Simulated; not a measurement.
## MoSe2: single-point calculation

The run: single-point calculation of MoSe2 (P6₃/mmc, 6 atoms in the cell). Method and program: DFT PBE, scalar-relativistic, plane waves, PAW, spin-polarised.

The structure was made by swapping elements on the sites of another compound; it need not be a known phase. It belongs to a series of runs on one base structure; here: W -> Mo on all its sites. Figures and captions count atoms from 1; the log counts them from 0 in places.

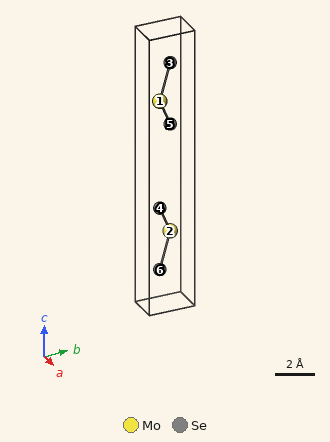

Figure 1. The structure as given in the input (ball-and-stick view of the cell of the calculation, seen slightly off an axis; atoms are numbered from 1 in the order of the input). Near neighbours in the crystal (not all of them lie inside the picture): Mo has 6 Se at 2.51 Å; Se has 3 Mo at 2.51 Å.

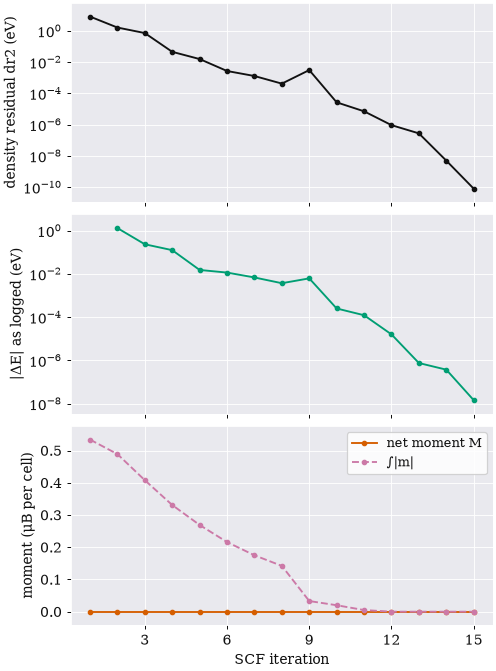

Figure 2. Convergence of the self-consistent field: density residual dr2, size of the energy change and magnetic moment against the SCF iteration. The residual comes down, with one marked jump up, by a factor of about 7, at step 9. The net moment stays at 0.0 μB per cell, and ∫|m| falls to zero.

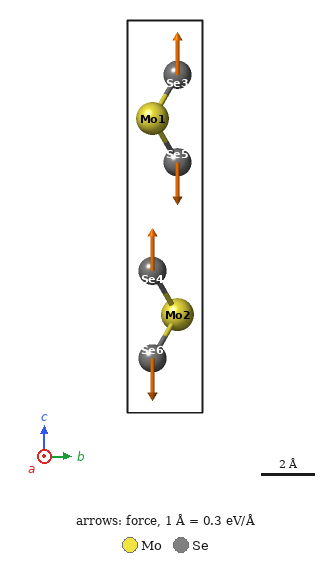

Figure 3. Forces on the atoms as orange arrows (ball-and-stick view of the cell of the calculation, along the a axis; atoms are numbered from 1 in the order of the input). The largest act on all 4 Se atoms (0.49 eV/Å). The geometry is not a stationary point of this energy.

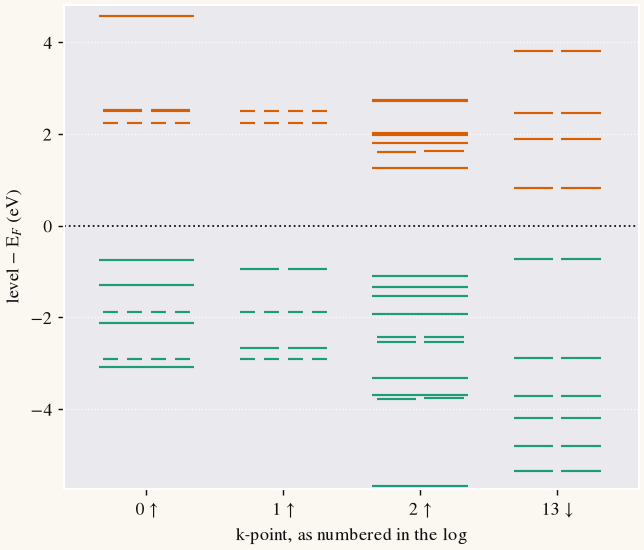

Figure 4. Kohn–Sham levels near the Fermi level (dotted) at the few k-points that the log prints; levels within 0.02 eV of each other stand side by side. Among these points the highest filled and lowest empty levels are 1.55 eV apart; the gap on the full mesh, 1.43 eV, has an edge at a point that isn't printed.

The input and output of the run follow.

Input
```yaml
crystal:
  lattice:
    - [3.2763531305, 0.0, 0.0]
    - [-1.6381765652, 2.8374050428, 0.0]
    - [0.0, 0.0, 14.8416342686]
  atoms:
    - { symbol: Mo, position: [0.6666666667, 0.3333333333, 0.75], spin: 1.0 }
    - { symbol: Mo, position: [0.3333333333, 0.6666666667, 0.25], spin: 1.0 }
    - { symbol: Se, position: [0.3333333333, 0.6666666667, 0.861543119] }
    - { symbol: Se, position: [0.6666666667, 0.3333333333, 0.361543119] }
    - { symbol: Se, position: [0.3333333333, 0.6666666667, 0.638456881] }
    - { symbol: Se, position: [0.6666666667, 0.3333333333, 0.138456881] }
basis:
  ecutwfc: 420
kpoints:
  mp_grid: { grid: [6, 6, 2] }
hamiltonian:
  xc: pbe
scf:
  occupations: { method: gaussian, width: 0.1 }
  lower_state_search: "off"
output:
  forces: true
  stress: true
  eigenvalues: true
  populations: true
magnetization:
  spin_polarized: true
```

Command:
```bash
dft run input.yaml --threads 1 --pin off --max-ram 2560MiB --backend cpu --events-out ev --progress --plain --runs-dir out
```

Output
```
Engine: dft, x86_64-unknown-linux-gnu
Pseudopotentials: kind: paw
Pseudopotential: Mo, paw, valence charge 14, recommended cutoff 420 eV (normal), Mo.paw
Pseudopotential: Se, paw, valence charge 16, recommended cutoff 420 eV (normal), Se.paw
Functional definition: PBE
  parameter kappa = 0.804
  parameter beta = 0.06672455060314922
  exchange = pbe_x(kappa = kappa, mu = beta*pi^2/3)
  correlation = pbe_c(beta = beta)
Crystal: 6 atoms, lattice volume = 137.973 Å³
Basis set: ecut = 420 eV, 2761 PW (Γ), exchange–correlation on 48×48×200 points (8 copies of the dense FFT grid, shifted against one another)
Bands: 57, of which v1, the nominal top of the filled ones, is band 46 counted from 1 (45 counted from 0)
Symmetry: 24 space group operations
Space group: P63/mmc (ITA 194), of the structure as read, at distance tolerance 5.2e-5 Å
Magnetic group: BNS 194.263 (UNI 1493), of the structure as read, at distance tolerance 5.2e-5 Å
k-points: 14 of 72
Non-local potential: Mo, projectors of the file, l = 0: 3, l = 1: 2, l = 2: 2, l = 3: 1
Non-local potential: Se, projectors of the file, l = 0: 2, l = 1: 2, l = 2: 3, l = 3: 1
PAW form: soft (Blöchl's): semilocal exchange-correlation on the pseudo side does not see the compensation charge
PAW one-centre angular grid: Mo, 590 points (default); XC on 64 Gauss nodes
PAW one-centre angular grid: Se, 590 points (default); XC on 64 Gauss nodes
Initial density: superposition of atomic densities (chi_scale 0.1, normalization cell)
Starting moments: Σ|m| = 2 μB on 2 of 6 sites
Initial wavefunctions: pseudopotential atomic-orbital guess
Functional: x = pbe(κ = 0.804, μ = 0.2195149727645171), c = pbe(β = 0.06672455060314922)
SCF iter   1: F=—  HF=-31794.028969 eV  |F-HF|=—  |Δ(HF+E_count)|=         —  Δρ=5.19e-2 (↑5.19e-2 ↓2.27e-2)  dr2=8.19e0  dr2_m=7.15e-1  M=0.000 μB ∫|m|=0.534 μB  β_m=0.30  ethr=3.10e-3  ⟨swp⟩=6.5  Hψ=5810  notcnv=0
preconditioner: auto → Resta (q_TF=auto, 2.550 Å⁻¹)  ε∞=5.0  [insulator: Δε(μ)=1.014 eV  Ē_g=9.485 eV  σ=0.100 eV  W_gap=1.00  n_scr=42 (ndim 8)  ℏωp=19.0 eV  f_vac=0.167  D(μ)=0.00/eV (n_scr^D=0)  ε∞_Penn≈5.0]
spin=Collinear: Resta preconditioning applied to the charge; magnetization (m = ρ↑ − ρ↓) channel mixes plain (no charge-response kernel on spin).
SCF iter   2: F=—  HF=-31792.721686 eV  |F-HF|=—  |Δ(HF+E_count)|=    1.31e0  Δρ=2.71e-2 (↑2.71e-2 ↓1.71e-2)  dr2=1.63e0  dr2_m=3.59e-1  M=0.000 μB ∫|m|=0.489 μB  β_m=0.30  ethr=3.10e-3  ⟨swp⟩=2.1  Hψ=2397  notcnv=0  defer=84
SCF iter   3: F=—  HF=-31792.487729 eV  |F-HF|=—  |Δ(HF+E_count)|=   2.34e-1  Δρ=1.57e-2 (↑1.57e-2 ↓1.42e-2)  dr2=7.22e-1  dr2_m=1.91e-1  M=0.000 μB ∫|m|=0.408 μB  β_m=0.30  ethr=1.77e-3  ⟨swp⟩=2.0  Hψ=1906  notcnv=0  defer=84
SCF iter   4: F=—  HF=-31792.362471 eV  |F-HF|=—  |Δ(HF+E_count)|=   1.25e-1  Δρ=9.81e-3 (↑9.81e-3 ↓8.82e-3)  dr2=4.55e-2  dr2_m=1.03e-1  M=0.000 μB ∫|m|=0.331 μB  β_m=0.30  ethr=7.85e-4  ⟨swp⟩=2.0  Hψ=2164  notcnv=0  defer=84
SCF iter   5: F=—  HF=-31792.377644 eV  |F-HF|=—  |Δ(HF+E_count)|=   1.52e-2  Δρ=7.48e-3 (↑6.16e-3 ↓7.48e-3)  dr2=1.57e-2  dr2_m=5.67e-2  M=0.000 μB ∫|m|=0.269 μB  β_m=0.30  ethr=4.95e-5  ⟨swp⟩=1.6  Hψ=1984  notcnv=0  defer=84
SCF iter   6: F=—  HF=-31792.389138 eV  |F-HF|=—  |Δ(HF+E_count)|=   1.15e-2  Δρ=5.40e-3 (↑5.40e-3 ↓4.68e-3)  dr2=2.70e-3  dr2_m=3.18e-2  M=0.000 μB ∫|m|=0.216 μB  β_m=0.30  ethr=1.70e-5  ⟨swp⟩=2.0  Hψ=2069  notcnv=0  defer=84
SCF iter   7: F=—  HF=-31792.395982 eV  |F-HF|=—  |Δ(HF+E_count)|=   6.84e-3  Δρ=3.91e-3 (↑3.66e-3 ↓3.91e-3)  dr2=1.29e-3  dr2_m=1.79e-2  M=0.000 μB ∫|m|=0.175 μB  β_m=0.30  ethr=2.93e-6  ⟨swp⟩=2.0  Hψ=1928  notcnv=0  defer=84
Mixer restart at iter 7: flushing history
spin-set hold released at iteration 7 (site moments contracting): the magnetisation degrees of freedom join the quasi-Newton model from the next iteration; the mixer history was flushed
SCF iter   8: F=—  HF=-31792.399696 eV  |F-HF|=—  |Δ(HF+E_count)|=   3.71e-3  Δρ=2.88e-3 (↑2.88e-3 ↓2.84e-3)  dr2=4.20e-4  dr2_m=1.02e-2  M=0.000 μB ∫|m|=0.142 μB  β_m=0.65  ethr=1.40e-6  ⟨swp⟩=1.6  Hψ=1708  notcnv=0  defer=84
SCF iter   9: F=—  HF=-31792.405908 eV  |F-HF|=—  |Δ(HF+E_count)|=   6.21e-3  Δρ=7.92e-4 (↑1.63e-4 ↓7.92e-4)  dr2=3.09e-3  dr2_m=1.56e-4  M=0.000 μB ∫|m|=0.033 μB  β_m=0.54  ethr=4.56e-7  ⟨swp⟩=2.6  Hψ=2955  notcnv=0  defer=84
SCF iter  10: F=—  HF=-31792.405656 eV  |F-HF|=—  |Δ(HF+E_count)|=   2.52e-4  Δρ=2.23e-4 (↑2.23e-4 ↓1.93e-4)  dr2=2.67e-5  dr2_m=5.23e-5  M=0.000 μB ∫|m|=0.020 μB  β_m=0.77  ethr=4.56e-7  ⟨swp⟩=2.0  Hψ=2184  notcnv=0  defer=84
SCF iter  11: F=—  HF=-31792.405779 eV  |F-HF|=—  |Δ(HF+E_count)|=   1.23e-4  Δρ=5.73e-5 (↑5.24e-5 ↓5.73e-5)  dr2=7.12e-6  dr2_m=3.29e-6  M=0.000 μB ∫|m|=0.005 μB  β_m=0.88  ethr=2.90e-8  ⟨swp⟩=2.4  Hψ=2856  notcnv=0  defer=84
SCF iter  12: F=—  HF=-31792.405795 eV  |F-HF|=—  |Δ(HF+E_count)|=   1.60e-5  Δρ=7.57e-6 (↑7.57e-6 ↓7.34e-6)  dr2=9.29e-7  dr2_m=1.05e-8  M=0.000 μB ∫|m|=0.000 μB  β_m=0.88  ethr=7.73e-9  ⟨swp⟩=2.7  Hψ=3093  notcnv=0  defer=84
SCF iter  13: F=—  HF=-31792.405795 eV  |F-HF|=—  |Δ(HF+E_count)|=   7.60e-7  Δρ=5.71e-6 (↑5.71e-6 ↓4.74e-6)  dr2=2.76e-7  dr2_m=1.36e-8  M=0.000 μB ∫|m|=0.000 μB  β_m=0.89  ethr=1.01e-9  ⟨swp⟩=2.0  Hψ=2744  notcnv=0  defer=84
iter 14 did not close the SCF: its close was put off for a magnetic moment that had not settled (scf_convergence_deferred on its scf_iter line)
SCF iter  14: F=-31792.405796 eV  HF=-31792.405796 eV  |F-HF|=1.10e-8  |Δ(HF+E_count)|=   3.75e-7  Δρ=1.59e-6 (↑1.59e-6 ↓1.52e-6)  dr2=4.97e-9  dr2_m=2.48e-9  M=0.000 μB ∫|m|=0.000 μB  β_m=0.95  ethr=1.09e-10  ⟨swp⟩=11.2  Hψ=6900  notcnv=0
SCF iter  15: F=-31792.405796 eV  HF=-31792.405796 eV  |F-HF|=2.91e-11  |Δ(HF+E_count)|=   1.46e-8  Δρ=1.94e-7 (↑1.59e-7 ↓1.94e-7)  dr2=8.02e-11  dr2_m=2.20e-11  M=0.000 μB ∫|m|=0.000 μB  ethr=5.40e-12  ⟨swp⟩=1.4  Hψ=4880  notcnv=0
WARN: the starting moments were not kept: the SCF closed with an absolute magnetisation of 9.2e-6 μB, where they sum to 2 μB in size (2 sites). That is at most 0.1 of that sum. Measured as dr2_m measures the in/out step, that magnetisation stands 3.0e-12 eV from none, at or under the dr2_threshold of 1.0e-7 eV: it is no larger than a step whose dr2_m would equal this threshold. The system may hold no moment; this SCF shows only that its start led to no more than that. To try another start: raise the starting moments (crystal.atoms[].spin, magnetization.per_species, magnetization.initial_magnetization, or on a non-collinear deck that types none of these the spinor_matrix: blocks that start its atoms; where the total moment is fixed, keep their sum and leave initial_magnetization as it is; typed ones take the place of any that the run laid by itself, positive ones on a crystal's lanthanoids without a Hubbard term where scf.initial_density.shell_occupations: [] is typed) or, if the notice of its spin-set hold's release reads "site moments contracting" or "site moments show no strong build", lengthen the hold (scf.mixing.spin_hold: { on: { confirm: 4 } }). Each may lead to a state that holds a moment. A second SCF, from the converged charge density, with the starting moments and any scf.initial_density.shell_occupations laid on it anew, would have followed, and was not run: the deck does not ask for one (magnetization.retry_lost_moments is false, the default). To let it run, set magnetization.retry_lost_moments: true and run the deck again, where that key's refused combinations let it; where memory then withholds it, that run's warning says so.
SCF 1 converged in 15 iterations: F = -31792.405796 eV  dr2 = 8.02e-11
  greatest PAW one-centre occupation: 1.000 electrons in one spin orbital (limit 2), on the Se atom at site 4 (counted from 0), in its partial waves of l = 2
SCF converged after 15 iterations
Magnetization: 0.0000 μB (46.0000 up, 46.0000 down)
Absolute magnetization: 0.0000 μB (∫|ρ↑−ρ↓|, with the PAW one-centre terms)
Spin contamination: 0.0000 ħ² per cell (⟨S²⟩ above its minimum at these occupations)
Per-site moments (μB) at R_I (Å): [(-5.5779215583234e-7, 1.036909194759835), (-5.577921559264525e-7, 1.036909194759835), (6.080208851821661e-7, 1.0369091947598355), (6.080208852510351e-7, 1.0369091947598355), (6.080208851321162e-7, 1.036909194759835), (6.080208851641136e-7, 1.036909194759835)]
Free energy (F): -31792.405796 eV
Harris-Foulkes:  -31792.405796 eV  (|F-HF|=2.91e-11)
Internal energy: -31792.405796 eV  (E = F + TS)
E sigma→0 (E₀):  -31792.405796 eV
Fermi energy:    10.646247 eV
--- Per-component energies (eV) ---
  E_band       = -1823.996560
  E_kinetic    = 1361.491289
  E_local      = -15088.268560  (includes V_loc(G=0)·N_el)
  E_nonlocal   = -2095.944310
  E_hartree    = 7132.969841
  E_xc         = -786.570811
  E_vxc        = -854.456474  (∫ρ·V_xc dr)
  E_paw        = -14048.232551  (= ΣΔE_a)
  E_vpaw       = 587.244233  (= ΣTr[D̂ρ^β])
  E_aug_tail   = -0.002318  (compensation charges beyond the density's cutoff)
  E_ewald      = -8267.848374
  E_smearing   = -0.000000  (= −TS)
  E_closure    = -0.000000  (closes the sum)
  Σ components = -31792.405796   (vs F -31792.405796, Δ=0.00e0)
--- Forces (eV/Å), atoms counted from 1 ---
  atom   1  Mo    -0.00000000    -0.00000000    -0.00000000
  atom   2  Mo     0.00000000     0.00000000     0.00000000
  atom   3  Se     0.00000000     0.00000000     0.48842833
  atom   4  Se     0.00000000    -0.00000000     0.48842833
  atom   5  Se     0.00000000     0.00000000    -0.48842833
  atom   6  Se     0.00000000    -0.00000000    -0.48842833
  max |Σ_I F_I| component: 5.55e-17 eV/Å
--- Stress (GPa, compression-positive) ---
        3.899199       0.000000       0.000000
        0.000000       3.899199       0.000000
        0.000000       0.000000       3.810587
  P = ⅓ Tr σ = 3.8697 GPa (38.697 kbar)
--- Band table (eV; the first three rows and the last of 28) ---
  k-point 0 ↑: bands = ["-50.8707", "-50.8707", "-37.4697", "-37.4697", "-37.4697", "-37.4697", "-37.4693", "-37.4693", "-37.4693", "-37.4693", "-37.4274", "-37.4274", "-37.4274", "-37.4274", "-37.4263", "-37.4263", "-37.4263", "-37.4263", "-37.4110", "-37.4110", "-37.4086", "-37.4086", "-25.0466", "-25.0465", "-24.8418", "-24.8418", "-24.8418", "-24.8418", "-4.4580", "-4.4182", "-3.4128", "-3.3480", "4.2244", "4.5269", "7.5600", "7.7312", "7.7312", "7.7327", "7.7327", "8.5247", "8.7547", "8.7547", "8.7592", "8.7592", "9.3587", "9.8922", "12.8765", "12.8765", "12.8853", "12.8853", "13.1336", "13.1336", "13.1594", "13.1594", "15.2146", "16.0344", "17.0526"]
  k-point 1 ↑: bands = ["-50.8707", "-50.8707", "-37.4697", "-37.4697", "-37.4697", "-37.4697", "-37.4693", "-37.4693", "-37.4693", "-37.4693", "-37.4274", "-37.4274", "-37.4274", "-37.4274", "-37.4263", "-37.4263", "-37.4263", "-37.4263", "-37.4110", "-37.4110", "-37.4086", "-37.4086", "-25.0465", "-25.0465", "-24.8418", "-24.8418", "-24.8418", "-24.8418", "-4.4387", "-4.4387", "-3.3799", "-3.3799", "4.3656", "4.3656", "7.7319", "7.7319", "7.7319", "7.7319", "7.9732", "7.9732", "8.7569", "8.7569", "8.7569", "8.7569", "9.7042", "9.7042", "12.8807", "12.8807", "12.8807", "12.8807", "13.1468", "13.1468", "13.1468", "13.1468", "15.5949", "15.5949", "17.0604"]
  k-point 2 ↑: bands = ["-50.8644", "-50.8644", "-37.4694", "-37.4694", "-37.4694", "-37.4694", "-37.4685", "-37.4685", "-37.4681", "-37.4681", "-37.4276", "-37.4275", "-37.4275", "-37.4275", "-37.4269", "-37.4269", "-37.4264", "-37.4264", "-37.4104", "-37.4104", "-37.4081", "-37.4080", "-25.0308", "-25.0308", "-24.9129", "-24.9129", "-24.8579", "-24.8579", "-4.0779", "-4.0395", "-3.2051", "-3.1476", "4.6638", "4.9583", "6.8663", "6.8776", "6.9407", "7.3134", "8.1078", "8.1123", "8.2099", "8.2171", "8.7240", "9.1186", "9.2989", "9.5522", "11.9036", "12.2530", "12.2668", "12.4563", "12.6172", "12.6553", "13.3518", "13.3849", "16.2488", "17.4792", "17.5624"]
  k-point 13 ↓: bands = ["-50.8421", "-50.8421", "-37.4675", "-37.4675", "-37.4666", "-37.4666", "-37.4665", "-37.4665", "-37.4663", "-37.4663", "-37.4291", "-37.4291", "-37.4283", "-37.4283", "-37.4275", "-37.4275", "-37.4268", "-37.4268", "-37.4086", "-37.4086", "-37.4060", "-37.4060", "-25.0542", "-25.0542", "-25.0176", "-25.0176", "-24.9753", "-24.9753", "-2.3140", "-2.3140", "-2.2346", "-2.2346", "4.7413", "4.7413", "5.2924", "5.2924", "5.8439", "5.8439", "6.4544", "6.4544", "6.9266", "6.9266", "7.7532", "7.7532", "9.9096", "9.9096", "11.4561", "11.4561", "12.5279", "12.5279", "13.1069", "13.1069", "14.4438", "14.4438", "16.5552", "16.5552", "16.8948"]
--- Löwdin populations: 6 sites ---
  site symbol       q [e]    m [muB]
     0     Mo     13.7712    -0.0000
     1     Mo     13.7712    -0.0000
     2     Se     16.0283     0.0000
     3     Se     16.0283     0.0000
     4     Se     16.0283     0.0000
     5     Se     16.0283     0.0000
  spilling = 0.003742 (of n_electrons = 92.000000)
```

Results in brief

```csv
quantity,value
outcome,converged
space group (tolerance 0.01 Å),P6₃/mmc (194)
electrons treated,92
free energy,−31792.4058 eV
Fermi energy,10.646 eV
gap on the k-point mesh,1.43 eV
net moment of the cell,0.00 μB
integrated absolute moment,0.00 μB
pressure,3.87 GPa
largest force (length of the vector),0.488 eV/Å
hardware,"1 thread of Intel Xeon (Granite Rapids), 32 GiB of memory available, shared host"
wall time,9.6 s
peak memory,0.54 GiB
```

Remarks

The program warns: starting moments were lost or changed.
